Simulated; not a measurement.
AgPd: several calculations on one system

Part 1: Relaxation

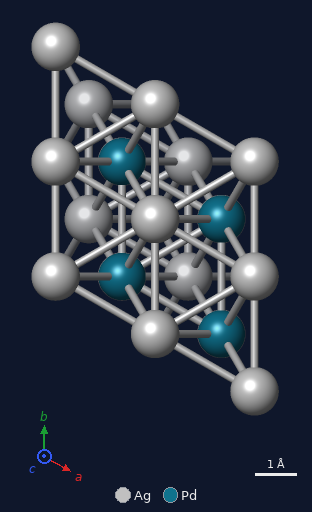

This is the input geometry for a relaxation of solid AgPd (set up in R-3m). Style: ball-and-stick. Shown: the conventional cell (3 times the calculation's cell), repeated 2 × 2 × 1 with one cell outlined, along the c axis. Lengths and directions refer to the drawn axes.

Level of theory: DFT PBE, scalar-relativistic, plane waves, PAW.

Input file:
```yaml
crystal:
  lattice:
    - [1.4119428162, 0.815185565, 4.6343553347]
    - [-1.4119428162, 0.815185565, 4.6343553347]
    - [0.0, -1.6303711301, 4.6343553347]
  atoms:
    - { symbol: Ag, position: [0.0, 0.0, 0.0] }
    - { symbol: Pd, position: [0.5, 0.5, 0.5] }
basis:
  ecutwfc: 420
kpoints:
  mp_grid: { grid: [18, 18, 18] }
hamiltonian:
  xc: pbe
scf:
  occupations: { method: gaussian, width: 0.1 }
output:
  forces: true
  stress: true
  eigenvalues: true
relax:
  adjacent_minimum: "off"
  f_tol: 0.005
  max_steps: 80
  cell: { stress_tol: 0.05 }
```

**Where does the relaxation end?**

The atoms keep their places relative to the cell (all moves are under 0.005 Å). The drawn cell changes as follows: a = b 2.824 → 2.850 Å (+0.9 %), c 13.903 → 14.007 Å (+0.7 %); the volume changes by +2.6 %. Near-neighbour distances that change, for instance: Pd2–Pd2 2.824 → 2.850 Å, Ag1–Ag1 2.824 → 2.850 Å, Ag1–Pd2 2.833 → 2.856 Å. The space group stays R-3m (No. 166). Over 3 accepted moves (4 points after the start) the energy falls by 4.4 meV per atom. All forces vanish by symmetry, so only the cell relaxes. Pressure: 3.51 GPa at the start and −0.01 GPa at the end. The SCF was repeated once at an unchanged geometry on a basis and grid sized afresh for the cell, which shifted the energy by 0.2 meV per atom at most.

After the run, drawn alike:

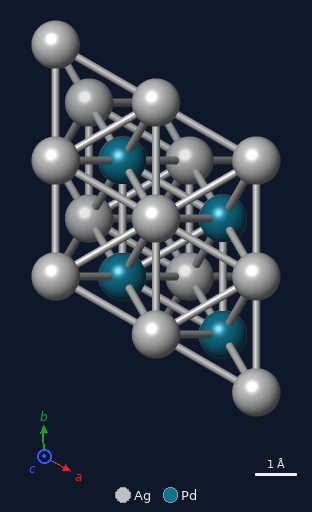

Part 2: A change

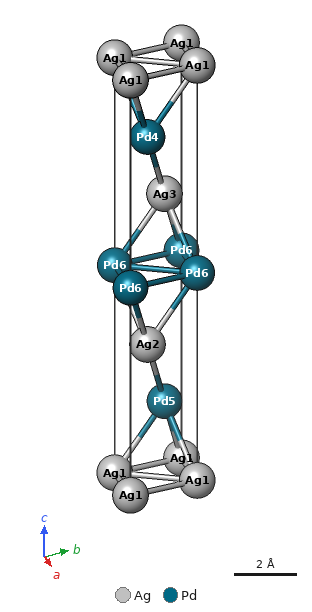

The starting point is solid AgPd (set up in R-3m). A ball-and-stick model of the cell of the calculation, seen slightly off an axis.

Computed with DFT PBE, scalar-relativistic, plane waves, PAW. (plane-wave cutoff 420 eV; k-point mesh 15 × 15 × 4; occupations gaussian; smearing width 0.1 eV; no spin polarisation)

Change: Strain along c alone, −3.0 %, is applied. Symmetry leaves the atoms no freedom, so this is a single point.

Input file:
```yaml
crystal:
  lattice:
    - [2.8498007076, 0.0, 0.0]
    - [-1.4249003538, 2.4679998085, 0.0]
    - [0.0, 0.0, 13.5864040514]
  atoms:
    - { symbol: Ag, position: [0.0, 0.0, 0.0] }
    - { symbol: Ag, position: [0.6666666667, 0.3333333333, 0.3333333333] }
    - { symbol: Ag, position: [0.3333333333, 0.6666666667, 0.6666666667] }
    - { symbol: Pd, position: [0.6666666667, 0.3333333333, 0.8333333333] }
    - { symbol: Pd, position: [0.3333333333, 0.6666666667, 0.1666666667] }
    - { symbol: Pd, position: [0.0, 0.0, 0.5] }
basis:
  ecutwfc: 420
kpoints:
  mp_grid: { grid: [15, 15, 4] }
hamiltonian:
  xc: pbe
scf:
  occupations: { method: gaussian, width: 0.1 }
output:
  forces: true
  stress: true
  eigenvalues: true
```

### What is the effect?

It costs 11.0 meV per atom. Pressure: 0.0 GPa before, 4.4 GPa after. The principal stresses (compression positive) are 7.4 GPa along c and 2.9 GPa across it. All forces vanish by symmetry. Some distances before and after: Ag–Pd 2.856 → 2.799 Å. The space group stays R-3m (No. 166).

The changed structure in the same view:

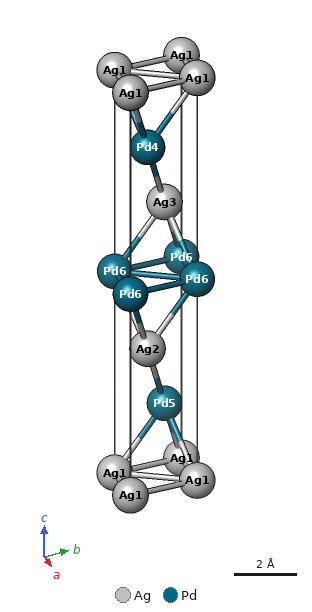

Part 3: Series

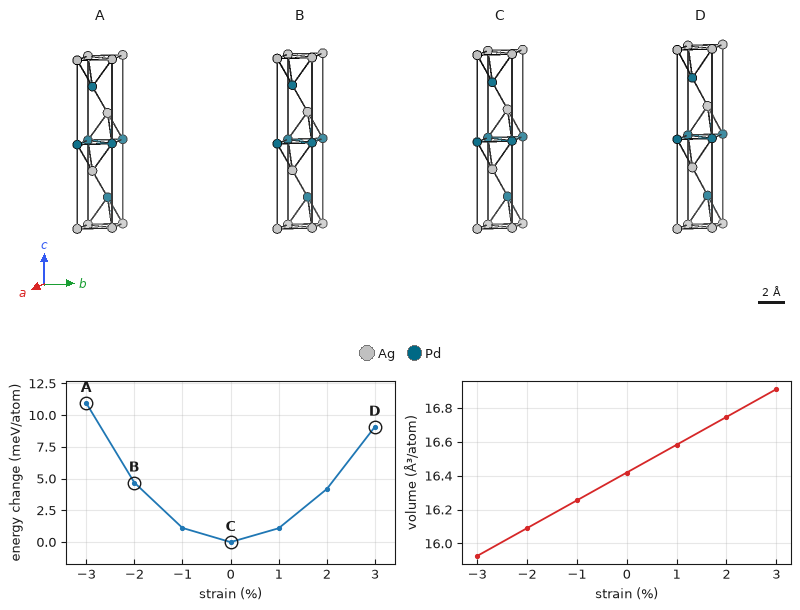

Members of a series of calculations on crystalline AgPd (set up in R-3m), marked on the first curve. A ball-and-stick model of the cell of the calculation, seen slightly off an axis.

All numbers below come from DFT PBE, scalar-relativistic, plane waves, PAW. (plane-wave cutoff 420 eV; k-point mesh 15 × 15 × 4; occupations gaussian; smearing width 0.1 eV; no spin polarisation)

Describe the series.

Answer. Strain along c alone, the other axes held, atoms relaxed. A (strain −3.0 %): energy change 11.0 meV/atom, volume 15.93 Å³ per atom. B (strain −2.0 %): energy change 4.7 meV/atom, volume 16.09 Å³ per atom. C (strain 0.0 %): energy change 0.0 meV/atom, volume 16.42 Å³ per atom. D (strain 3.0 %): energy change 9.1 meV/atom, volume 16.91 Å³ per atom. The rest compares A with D. The volume changes by +6.2 %, with a = b unchanged at 2.850 Å, c 13.586 → 14.427 Å (+6.2 %). Among the bonded contacts that change: Ag–Pd 2.799 → 2.914 Å.

Wall times, where recorded: PBE single point (7 runs, 6 atoms), 30 to 32 s each; PBE cell relaxation (2 atoms), 2.1 min. They ran on one thread (processor not recorded). The times give a sense of scale, and aren't a controlled comparison. The program was a development build.
